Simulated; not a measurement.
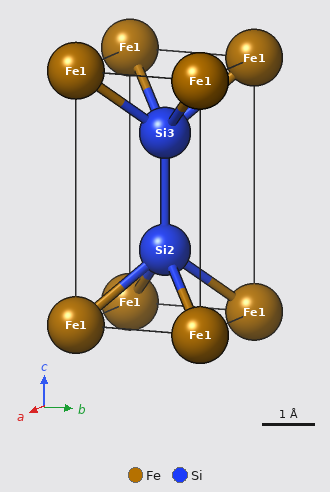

Figure 1. The input geometry (ball-and-stick view of the cell of the calculation, seen at an oblique angle; atoms are numbered from 1 in the order of the input). Near neighbours in the crystal (not all of them lie inside the picture): Fe has 8 Si at 2.30 Å; Si has 4 Fe at 2.30 Å and 1 Si at 2.31 Å.

**Run report: FeSi₂, field-gradient calculation**

FeSi₂ (P4/mmm, 3 atoms in the cell), computed with DFT, PBEsol, PAW with the program's default frozen-core files, scalar-relativistic, spin-polarised.

The structure derives from an entry of the Crystallography Open Database. Its volume is 0.94 times that of the source entry. It belongs to a series of runs on one base structure; here: volume scaled by 0.94, PAW files. Figures and captions count atoms from 1; the log counts them from 0 in places.

Output
```
Engine: dft, aarch64-unknown-linux-gnu
Pseudopotentials: kind: paw
Pseudopotential: Fe, paw, valence charge 16, recommended cutoff 420 eV (normal), Fe.paw
Pseudopotential: Si, paw, valence charge 4, recommended cutoff 420 eV (normal), Si.paw
Functional definition: PBEsol
  exchange = pbesol_x
  correlation = pbesol_c
Crystal: 3 atoms, lattice volume = 34.725 Å³
Basis set: ecut = 420 eV, 677 PW (Γ), exchange–correlation on 36×36×72 points (8 copies of the dense FFT grid, shifted against one another)
Bands: 18, of which v1, the nominal top of the filled ones, is band 12 counted from 1 (11 counted from 0)
Symmetry: 16 space group operations
Space group: P4/mmm (ITA 123), of the structure as read, at distance tolerance 3.3e-5 Å
Magnetic group: BNS 123.339 (UNI 999), of the structure as read, at distance tolerance 3.3e-5 Å
k-points: 144 of 1372
Non-local potential: Fe, projectors of the file, l = 0: 3, l = 1: 2, l = 2: 3, l = 3: 1
Non-local potential: Si, projectors of the file, l = 0: 2, l = 1: 2, l = 2: 2
PAW form: soft (Blöchl's): semilocal exchange-correlation on the pseudo side does not see the compensation charge
PAW frozen core: Fe, regenerated for the run's functional, and the local potential with it (the file was generated under x = pbe(κ = 0.804, μ = 0.2195149727645171), c = pbe(β = 0.06672455060314922))
PAW frozen core: Si, regenerated for the run's functional, and the local potential with it (the file was generated under x = pbe(κ = 0.804, μ = 0.2195149727645171), c = pbe(β = 0.06672455060314922))
PAW one-centre angular grid: Fe, 590 points (default); XC on 64 Gauss nodes
PAW one-centre angular grid: Si, 110 points (default); XC on 64 Gauss nodes
Initial density: superposition of atomic densities (chi_scale 0.1, normalization cell)
Starting moments: Σ|m| = 3 μB on 1 of 3 sites
Initial wavefunctions: pseudopotential atomic-orbital guess
Functional: x = pbesol(κ = 0.804, μ = 0.12345679012345678), c = pbesol(β = 0.046)
SCF iter   1: F=—  HF=-5693.367755 eV  |F-HF|=—  |Δ(HF+E_count)|=         —  Δρ=2.20e-1 (↑2.20e-1 ↓1.31e-1)  dr2=3.03e0  dr2_m=9.37e0  M=0.152 μB ∫|m|=0.382 μB  β_m=0.30  ethr=3.10e-3  ⟨swp⟩=5.6  Hψ=26088  notcnv=0
Mixer restart at iter 1: flushing history
preconditioner: auto → none  [metal: Δε(μ)=0.019 eV  Ē_g=9.545 eV  σ=0.080 eV  W_gap=0.06  n_scr=8 (ndim 8)  ℏωp=25.2 eV  f_vac=0.000  D(μ)=0.90/eV (n_scr^D=2)  sad-step TF]
SCF iter   2: F=—  HF=-5691.674786 eV  |F-HF|=—  |Δ(HF+E_count)|=    1.69e0  Δρ=1.23e-1 (↑1.16e-1 ↓1.23e-1)  dr2=1.43e0  dr2_m=4.38e0  M=0.207 μB ∫|m|=0.410 μB  β_m=0.54  ethr=3.10e-3  ⟨swp⟩=2.7  Hψ=11750  notcnv=0  defer=154
SCF iter   3: F=—  HF=-5695.817665 eV  |F-HF|=—  |Δ(HF+E_count)|=    4.14e0  Δρ=1.47e-1 (↑1.47e-1 ↓5.36e-2)  dr2=1.46e1  dr2_m=7.53e-1  M=0.081 μB ∫|m|=0.216 μB  β_m=0.41  ethr=3.10e-3  ⟨swp⟩=4.0  Hψ=15185  notcnv=0  defer=171
SCF iter   4: F=—  HF=-5693.207613 eV  |F-HF|=—  |Δ(HF+E_count)|=    2.61e0  Δρ=1.88e-2 (↑9.92e-3 ↓1.88e-2)  dr2=4.80e-2  dr2_m=6.36e-2  M=0.081 μB ∫|m|=0.155 μB  β_m=0.45  ethr=3.10e-3  ⟨swp⟩=3.2  Hψ=13915  notcnv=0  defer=133
SCF iter   5: F=—  HF=-5693.292883 eV  |F-HF|=—  |Δ(HF+E_count)|=   8.53e-2  Δρ=5.68e-3 (↑2.88e-3 ↓5.68e-3)  dr2=1.88e-2  dr2_m=1.82e-3  M=0.044 μB ∫|m|=0.082 μB  β_m=0.72  ethr=2.00e-4  ⟨swp⟩=2.6  Hψ=10705  notcnv=0  defer=190
SCF iter   6: F=—  HF=-5693.297311 eV  |F-HF|=—  |Δ(HF+E_count)|=   4.43e-3  Δρ=2.13e-3 (↑2.13e-3 ↓9.52e-4)  dr2=1.37e-3  dr2_m=7.12e-4  M=0.014 μB ∫|m|=0.023 μB  β_m=0.74  ethr=7.82e-5  ⟨swp⟩=2.2  Hψ=8787  notcnv=0  defer=190
SCF iter   7: F=—  HF=-5693.297349 eV  |F-HF|=—  |Δ(HF+E_count)|=   3.81e-5  Δρ=1.75e-3 (↑1.75e-3 ↓1.12e-3)  dr2=2.65e-3  dr2_m=4.98e-5  M=0.006 μB ∫|m|=0.009 μB  β_m=0.74  ethr=5.71e-6  ⟨swp⟩=1.8  Hψ=6756  notcnv=0  defer=190
SCF iter   8: F=—  HF=-5693.297627 eV  |F-HF|=—  |Δ(HF+E_count)|=   2.78e-4  Δρ=6.24e-4 (↑6.24e-4 ↓2.92e-4)  dr2=6.99e-5  dr2_m=6.39e-5  M=0.005 μB ∫|m|=0.008 μB  β_m=0.87  ethr=5.71e-6  ⟨swp⟩=2.2  Hψ=6959  notcnv=0  defer=190
SCF iter   9: F=—  HF=-5693.297650 eV  |F-HF|=—  |Δ(HF+E_count)|=   2.37e-5  Δρ=1.07e-4 (↑1.00e-4 ↓1.07e-4)  dr2=1.36e-5  dr2_m=3.83e-8  M=0.000 μB ∫|m|=0.000 μB  β_m=0.82  ethr=2.91e-7  ⟨swp⟩=2.4  Hψ=7440  notcnv=0  defer=190
SCF iter  10: F=—  HF=-5693.297650 eV  |F-HF|=—  |Δ(HF+E_count)|=   2.03e-7  Δρ=8.00e-6 (↑5.48e-6 ↓8.00e-6)  dr2=1.51e-8  dr2_m=9.52e-9  M=-0.000 μB ∫|m|=0.000 μB  β_m=0.85  ethr=5.66e-8  ⟨swp⟩=2.2  Hψ=6737  notcnv=0  defer=190
SCF iter  11: F=—  HF=-5693.297650 eV  |F-HF|=—  |Δ(HF+E_count)|=   4.70e-9  Δρ=5.14e-6 (↑5.14e-6 ↓2.22e-6)  dr2=1.99e-8  dr2_m=8.07e-10  M=-0.000 μB ∫|m|=0.000 μB  β_m=0.83  ethr=6.30e-11  ⟨swp⟩=2.2  Hψ=8910  notcnv=0  defer=190
SCF iter  12: F=—  HF=-5693.297650 eV  |F-HF|=—  |Δ(HF+E_count)|=  9.51e-10  Δρ=9.74e-7 (↑9.74e-7 ↓3.10e-7)  dr2=3.71e-10  dr2_m=5.81e-11  M=0.000 μB ∫|m|=0.000 μB  β_m=0.90  ethr=6.30e-11  ⟨swp⟩=2.0  Hψ=6170  notcnv=0  defer=190
SCF iter  13: F=-5693.297650 eV  HF=-5693.297650 eV  |F-HF|=1.14e-9  |Δ(HF+E_count)|=  2.86e-10  Δρ=8.32e-7 (↑7.86e-7 ↓8.32e-7)  dr2=1.24e-9  dr2_m=1.86e-12  M=0.000 μB ∫|m|=0.000 μB  ethr=1.54e-12  ⟨swp⟩=7.4  Hψ=28257  notcnv=0
SCF 1 converged in 13 iterations: F = -5693.297650 eV  dr2 = 1.24e-9
  greatest PAW one-centre occupation: 1.001 electrons in one spin orbital (limit 2), on the Fe atom at site 0 (counted from 0), in its partial waves of l = 1
```

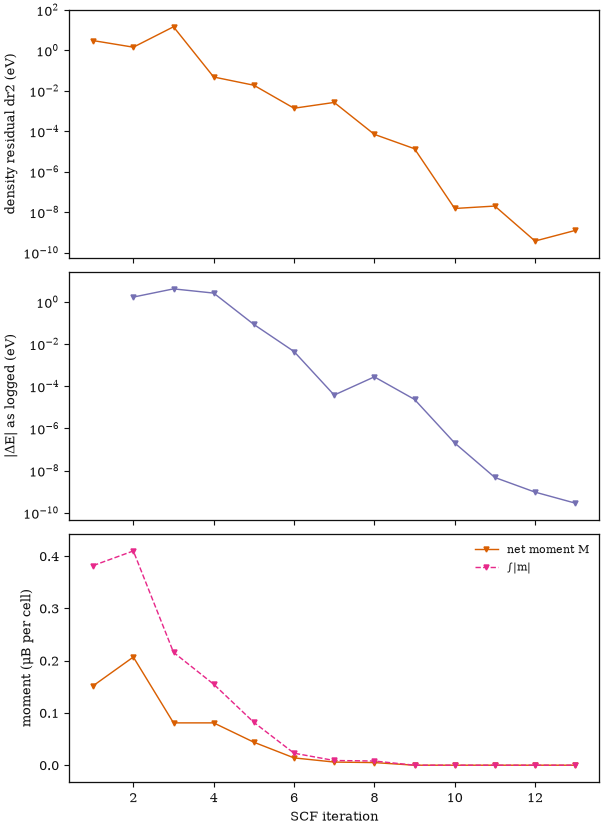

Figure 2. Convergence of the self-consistent field: density residual dr2, size of the energy change and magnetic moment against the SCF iteration. The residual falls unevenly and jumps up by a factor of two or more 2 times on the way down. The net moment goes from 0.2 to 0.0 μB per cell, and ∫|m| falls to zero.

```
the search or the solves at the SCF's close seem to have found levels that the self-consistency loop had missed (the run counts 1). By its estimate they hold under 1e-12 electrons; where the run keeps them, the occupations were computed again with them
WARN: the starting moments were not kept: the SCF closed with an absolute magnetisation of 3.2e-6 μB, where they sum to 3 μB in size (1 site). That is at most 0.1 of that sum. Measured as dr2_m measures the in/out step, that magnetisation stands 1.2e-11 eV from none, at or under the dr2_threshold of 1.0e-7 eV: it is no larger than a step whose dr2_m would equal this threshold. The system may hold no moment; this SCF shows only that its start led to no more than that. To try another start: raise the starting moments (crystal.atoms[].spin, magnetization.per_species, magnetization.initial_magnetization, or on a non-collinear deck that types none of these the spinor_matrix: blocks that start its atoms; where the total moment is fixed, keep their sum and leave initial_magnetization as it is; typed ones take the place of any that the run laid by itself, positive ones on a crystal's lanthanoids without a Hubbard term where scf.initial_density.shell_occupations: [] is typed) or, if the notice of its spin-set hold's release reads "site moments contracting" or "site moments show no strong build", lengthen the hold (scf.mixing.spin_hold: { on: { confirm: 4 } }). Each may lead to a state that holds a moment. A second SCF, from the converged charge density, with the starting moments and any scf.initial_density.shell_occupations laid on it anew, would have followed, and was not run: the deck does not ask for one (magnetization.retry_lost_moments is false, the default). To let it run, set magnetization.retry_lost_moments: true and run the deck again, where that key's refused combinations let it; where memory then withholds it, that run's warning says so.
SCF converged after 13 iterations
Magnetization: 0.0000 μB (12.0000 up, 12.0000 down)
Absolute magnetization: 0.0000 μB (∫|ρ↑−ρ↓|, with the PAW one-centre terms)
Spin contamination: 0.0000 ħ² per cell (⟨S²⟩ above its minimum at these occupations)
Per-site moments (μB) at R_I (Å): [(2.347112272480678e-6, 0.949279684081484), (1.3063325869707257e-8, 0.949279684081484), (1.3063325868657523e-8, 0.949279684081484)]
Free energy (F): -5693.297650 eV
Harris-Foulkes:  -5693.297650 eV  (|F-HF|=1.14e-9)
Internal energy: -5693.276783 eV  (E = F + TS)
E sigma→0 (E₀):  -5693.287217 eV
Entropy (-TS):   -0.020867 eV (-6.956 meV/atom)
Fermi energy:    15.321937 eV
--- Per-component energies (eV) ---
  E_band       = -202.837539
  E_kinetic    = 453.983426
  E_local      = -3471.723250  (includes V_loc(G=0)·N_el)
  E_nonlocal   = 264.346886
  E_hartree    = 1553.305799
  E_xc         = -234.876648
  E_vxc        = -256.216531  (∫ρ·V_xc dr)
  E_paw        = -2331.105392  (= ΣΔE_a)
  E_vpaw       = -299.837975  (= ΣTr[D̂ρ^β])
  E_aug_tail   = 0.001054  (compensation charges beyond the density's cutoff)
  E_ewald      = -1927.450980
  E_core_change = 0.242323  (= ΣΔE_core)
  E_smearing   = -0.020867  (= −TS)
  E_closure    = -0.000000  (closes the sum)
  Σ components = -5693.297650   (vs F -5693.297650, Δ=0.00e0)
--- Forces (eV/Å), atoms counted from 1 ---
  atom   1  Fe    -0.00000000     0.00000000     0.00000000
  atom   2  Si    -0.00000000     0.00000000     0.59812864
  atom   3  Si    -0.00000000     0.00000000    -0.59812864
  max |Σ_I F_I| component: 6.94e-18 eV/Å
--- Stress (GPa, compression-positive) ---
       12.251228       0.000000       0.000000
        0.000000      12.251228       0.000000
        0.000000       0.000000      12.769748
  P = ⅓ Tr σ = 12.4241 GPa (124.241 kbar)
--- PAW observables at the nuclei: V_zz in 10²¹ V/m², potentials from the cell's mean, atoms counted from 1 ---
  atom   1  Fe V_zz =    -4.450528   η = 0.0000   by run symmetry: allowed
            electrostatic potential = -3210.493744 V   contact ρ = 100348.604756 e/Å³   contact ρ_s (e/Å³): all electrons -0.000007, valence -0.000001
  atom   2  Si V_zz =    -2.940166   η = 0.0000   by run symmetry: allowed
            electrostatic potential = -1366.896626 V   contact ρ = 12760.058897 e/Å³   contact ρ_s (e/Å³): all electrons +0.000000, valence +0.000000
  atom   3  Si V_zz =    -2.940166   η = 0.0000   by run symmetry: allowed
            electrostatic potential = -1366.896626 V   contact ρ = 12760.058897 e/Å³   contact ρ_s (e/Å³): all electrons +0.000000, valence +0.000000
--- Band table (eV; the first three rows and the last of 288) ---
  k-point 0 ↑: bands = ["-71.5497", "-37.8000", "-37.8000", "-37.6839", "0.8655", "5.9228", "6.9469", "11.3708", "13.5235", "13.6881", "13.6881", "14.6429", "20.2055", "20.2055", "22.1335", "22.6162", "23.4904", "23.5711"]
  k-point 1 ↑: bands = ["-71.5497", "-37.8000", "-37.8000", "-37.6839", "0.9841", "4.9662", "8.0135", "11.3745", "13.4783", "13.6795", "13.6795", "14.6430", "20.3398", "20.3398", "20.8785", "22.3292", "23.8062", "24.5173"]
  k-point 2 ↑: bands = ["-71.5497", "-37.8000", "-37.8000", "-37.6839", "1.3360", "3.7938", "9.4588", "11.3830", "13.3106", "13.6602", "13.6602", "14.6432", "19.2523", "20.7204", "20.7204", "21.9403", "23.5946", "23.5946"]
  k-point 143 ↓: bands = ["-71.5161", "-37.9528", "-37.9528", "-37.6454", "7.4476", "9.7166", "9.7166", "11.0802", "11.8290", "11.8290", "13.3144", "15.5392", "15.8055", "15.8055", "16.4101", "18.5562", "19.4305", "20.0227"]
```

File rho_z.tsv
```
# z_ang	rho[e/angstrom^3]	rho_spin[e/angstrom^3]
# format = dft-planar-average/11
# lattice	2.629209116	0.000000000	0.000000000
# lattice	0.000000000	2.629209116	0.000000000
# lattice	0.000000000	0.000000000	5.023317566
# sites	3
# site	26	0.000000000	0.000000000	0.000000000
# site	14	1.314604558	1.314604558	1.356295743
# site	14	1.314604558	1.314604558	3.667021823
0.000000	2.864102e0	8.938879e-7
0.139537	2.588884e0	6.717738e-7
0.279073	1.945161e0	2.894134e-7
0.418610	1.284834e0	8.768419e-8
0.558146	8.232044e-1	4.031729e-8
0.697683	5.776950e-1	2.799695e-8
0.837220	4.720425e-1	2.289412e-8
0.976756	4.194605e-1	3.182222e-8
1.116293	3.775986e-1	5.126735e-8
1.255829	3.411094e-1	7.931447e-8
1.395366	3.088076e-1	1.092795e-7
1.534903	2.837222e-1	1.320257e-7
1.674439	2.674666e-1	1.385757e-7
1.813976	2.585578e-1	1.259175e-7
1.953512	2.518196e-1	1.003029e-7
2.093049	2.427428e-1	7.265787e-8
2.232586	2.320792e-1	5.215375e-8
2.372122	2.233164e-1	4.059817e-8
2.511659	2.201829e-1	3.728590e-8
2.651195	2.233164e-1	4.059817e-8
2.790732	2.320792e-1	5.215375e-8
2.930269	2.427428e-1	7.265787e-8
3.069805	2.518196e-1	1.003029e-7
3.209342	2.585578e-1	1.259175e-7
3.348878	2.674666e-1	1.385757e-7
3.488415	2.837222e-1	1.320257e-7
3.627952	3.088076e-1	1.092795e-7
3.767488	3.411094e-1	7.931447e-8
3.907025	3.775986e-1	5.126735e-8
4.046561	4.194605e-1	3.182222e-8
4.186098	4.720425e-1	2.289412e-8
4.325635	5.776950e-1	2.799695e-8
4.465171	8.232044e-1	4.031729e-8
4.604708	1.284834e0	8.768419e-8
4.744244	1.945161e0	2.894134e-7
4.883781	2.588884e0	6.717738e-7
```

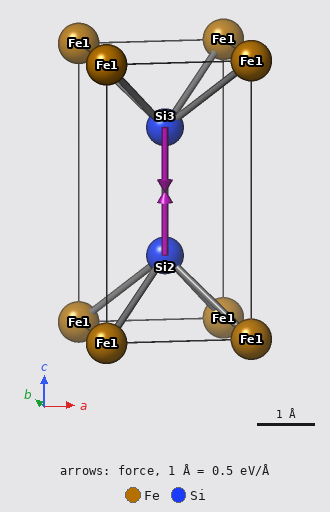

Figure 3. Forces on the atoms as pink arrows (ball-and-stick view of the cell of the calculation, seen slightly off an axis; atoms are numbered from 1 in the order of the input). The largest act on Si2, Si3 (0.60 eV/Å). The geometry is not a stationary point of this energy.

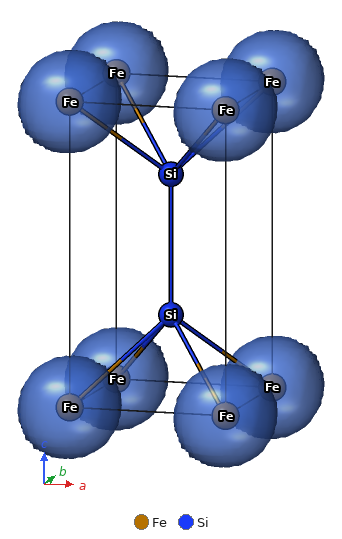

Figure 4. Isosurface of the valence electron density at 1 e/Å³ (blue), seen slightly off an axis. Sticks mark near contacts. The outline is the cell set on symmetry axes. At this value the density breaks into separate islands; it holds about 55 % of the electrons treated as valence (semicore included). It is pinched off along the Fe–Si (2.30 Å) and Si–Si (2.31 Å) contacts. On the grid the lowest density along these lines, outside the cores, is 0.46 e/Å³ (Fe–Si, 2.30 Å) and 0.59 e/Å³ (Si–Si, 2.31 Å). The fields are those of the smooth PAW valence density.

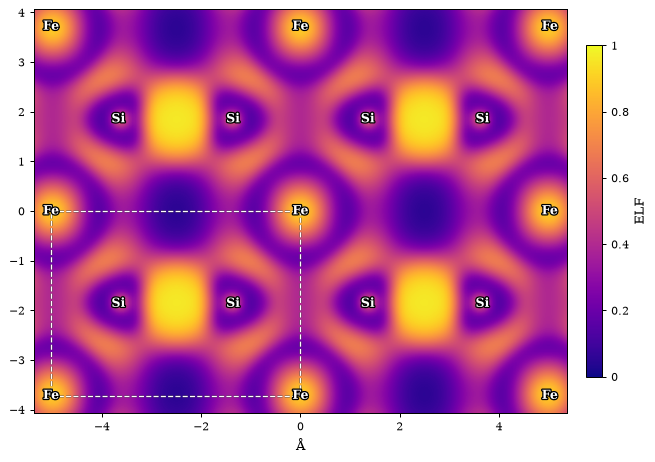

Figure 5. Electron localisation function on the (110) plane of the conventional cell. Fe–Si (2.30 Å): the ELF is about 0.45 at the midpoint. The strong features right at Fe lie inside the PAW spheres (semicore, d or f shells) and say nothing about bonding.

This output came from the following input.

Input
```yaml
crystal:
  lattice:
    - [2.6292091158, 0.0, 0.0]
    - [0.0, 2.6292091158, 0.0]
    - [0.0, 0.0, 5.0233175655]
  atoms:
    - { symbol: Fe, position: [0.0, 0.0, 0.0], spin: 3.0 }
    - { symbol: Si, position: [0.5, 0.5, 0.27] }
    - { symbol: Si, position: [0.5, 0.5, 0.73] }
magnetization:
  spin_polarized: true
kpoints:
  mp_grid: { grid: [14, 14, 7] }
scf:
  occupations: { method: fermi_dirac, width: 0.08 }
hamiltonian:
  xc: pbesol
  pseudopotentials: { kind: paw }
output:
  forces: true
  stress: true
  eigenvalues: true
  efg: { contact_densities: true }
  write_density: true
  write_potential: true
  elf: true
  volumetric_format: npy
```

Command:
```bash
dft run input.yaml --threads 1 --pin off --max-ram 6144MiB --backend cpu --events-out ev --progress --plain --runs-dir out
```

Key numbers

| quantity | value |
| --- | --- |
| outcome | converged |
| space group (tolerance 0.01 Å) | P4/mmm (123) |
| electrons treated | 24 |
| free energy | −5693.2977 eV |
| Fermi energy | 15.322 eV |
| net moment of the cell | 0.00 μB |
| integrated absolute moment | 0.00 μB |
| pressure | 12.42 GPa |
| field gradient V_zz (10²¹ V/m²) | Fe −4.45, Si −2.94, Si −2.94 |
| largest force (length of the vector) | 0.598 eV/Å |
| hardware | 1 thread of Arm Neoverse V1, 24 GiB of memory available, shared host |
| wall time | 24 s |
| peak memory | 0.48 GiB |

Notes

Warnings of the run: some starting moments were not kept. The cell is under a pressure of 12.4 GPa at this level, so it is not at its equilibrium volume.
